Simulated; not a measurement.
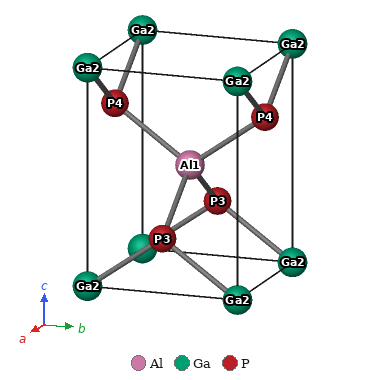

The system is AlGaP2 (P-4m2, No. 115; 4 atoms in the cell); the picture shows the reference structure. The energy is mapped over two homogeneous strains (x along [1 0 0], y along [0 1 0], z along [0 0 1] of the conventional cell). Coordinates scanned: (1) engineering shear strain xz; (2) engineering shear strain yz. Nothing is relaxed (fractional coordinates fixed). Grid: 7 × 7 points; 10 points were computed and 39 follow by symmetry. Points are written as (first, second). Energies: meV/atom, counted from the lowest grid point. These are results of an electronic-structure code, DFT LDA, scalar-relativistic, plane waves, PAW, not measurements. Settings: cutoff 420 eV, k-mesh 8×8×6 in the order of the run's cell vectors, gaussian smearing 0.05 eV, no spin polarisation.

Its coordinates:

```yaml
crystal:
  lattice:
    - [3.82904, 0.00000, 0.00000]
    - [0.00000, 3.82904, 0.00000]
    - [0.00000, 0.00000, 5.41043]
  atoms:
    - { symbol: Al, position: [0.50000, 0.50000, 0.50000] }
    - { symbol: Ga, position: [0.00000, 0.00000, 0.00000] }
    - { symbol: P, position: [0.00000, 0.50000, 0.24923] }
    - { symbol: P, position: [0.50000, 0.00000, 0.75077] }
```

Range: engineering shear strain xz from −8.0 to 8.0 %; engineering shear strain yz from −8.0 to 8.0 %.

> Predict the map.

The lowest grid point is at (0.0 %, 0.0 %). It is the only kind of minimum in the scanned range. The highest grid point, (−8.0 %, −8.0 %), lies 74.6 meV/atom above the lowest. Round the minimum the contours are nearly round: the two directions are equally stiff and uncoupled. The gap on the k-mesh is 1.4 eV at the lowest point and runs from 0.7 to 1.4 eV over the map.

```
second ↓, first →  −8.0  −5.3  −2.7   0.0   2.7   5.3   8.0
              8.0  74.6  53.7  41.3  37.2  41.3  53.7  74.6
              5.3  53.7  32.9  20.5  16.4  20.5  32.9  53.7
              2.7  41.3  20.5   8.2   4.1   8.2  20.5  41.3
              0.0  37.2  16.4   4.1   0.0   4.1  16.4  37.2
             −2.7  41.3  20.5   8.2   4.1   8.2  20.5  41.3
             −5.3  53.7  32.9  20.5  16.4  20.5  32.9  53.7
             −8.0  74.6  53.7  41.3  37.2  41.3  53.7  74.6
```

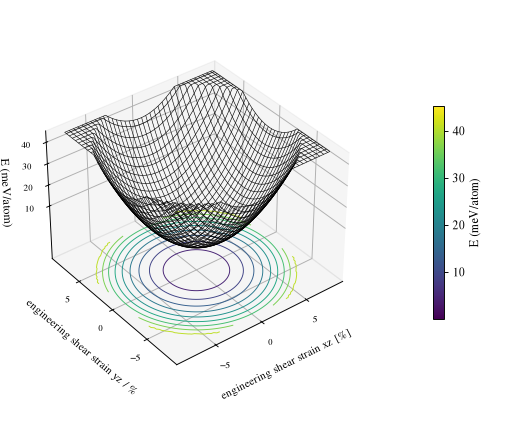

Drawn: a relief with its contours projected below, the highest walls cut off. Between grid points the surface is interpolated.

Time for the 10 points that were run: 6.9 min on 1 thread of Arm Neoverse N1, on a shared host.

PAW datasets: the set soft_1.
